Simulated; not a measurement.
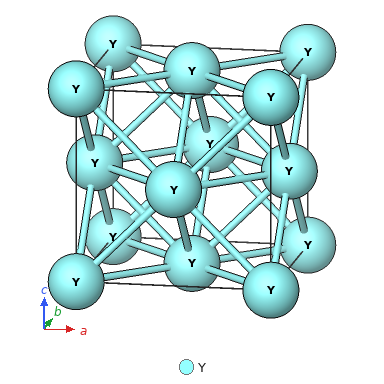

System: Y, space group Fm-3m (No. 225). The picture shows the conventional cell.

Structure:
```cif
data_structure
_symmetry_space_group_name_H-M 'P 1'
_symmetry_Int_Tables_number 1
_cell_length_a 3.5143
_cell_length_b 3.5143
_cell_length_c 3.5143
_cell_angle_alpha 60.000
_cell_angle_beta 60.000
_cell_angle_gamma 60.000
_cell_volume 30.69
loop_
_atom_site_label
_atom_site_type_symbol
_atom_site_fract_x
_atom_site_fract_y
_atom_site_fract_z
_atom_site_occupancy
Y1 Y 0.00000 0.00000 0.00000 1
```

Input of one of the runs behind the figure:
```
crystal:
  lattice:
    - [0.0, 2.5014574333, 2.5014574333]
    - [2.5014574333, 0.0, 2.5014574333]
    - [2.5014574333, 2.5014574333, 0.0]
  atoms:
    - { symbol: "Y", position: [0.0, 0.0, 0.0] }
kpoints:
  mp_grid: { grid: [13, 13, 13] }
scf:
  occupations: { method: fermi_dirac, width: 0.05 }
hamiltonian:
  xc: lda
  pseudopotentials: { kind: paw }
output:
  forces: true
  stress: true
  eigenvalues: true
  efg: { contact_densities: true }
  write_density: true
  write_potential: true
  elf: true
  volumetric_format: npy
```

Launched with:
```bash
dft run input.yaml --threads 1 --pin off --max-ram 3072MiB --backend cpu --events-out ev --progress --plain --runs-dir out
```

How it was computed, with an electronic-structure code: periodic Kohn-Sham DFT of a crystal at fixed atoms, scaled to the stated factor times the given cell; pressure positive in compression. Level: LDA.

```csv
setting,value
method,frozen-core PAW
relativity,scalar
k mesh,13×13×13
occupations,Fermi–Dirac
smearing width,0.05 eV
wave cutoff,420 eV
PAW set,soft_2
```

V(given) is 30.69 Å³/atom.

Predict the pressure against V/V(given). The V/V(given) takes the values 0.96, 0.99, 1.02, 1.06.

The pressure falls from 0.001 GPa at V/V(given) 0.96 to −3.834 GPa at 1.06.

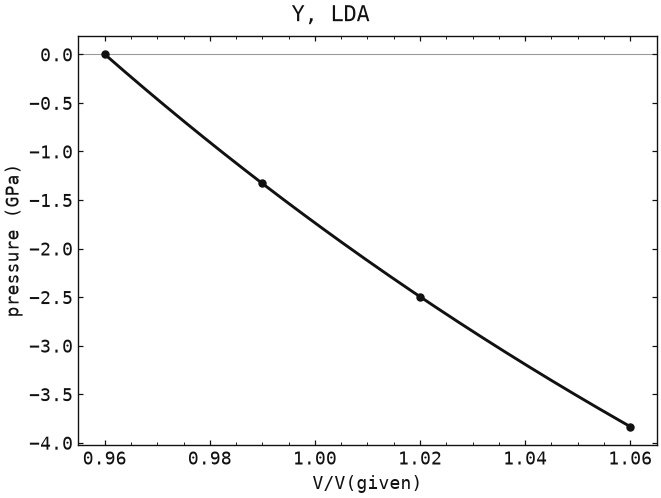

Limits of the calculation: PAW files made with PBE.

Cost: 4 timed runs behind this took 2.1 to 2.7 s of wall time each, on one thread of Arm Neoverse V2. The hosts were shared, and the program was a development build.
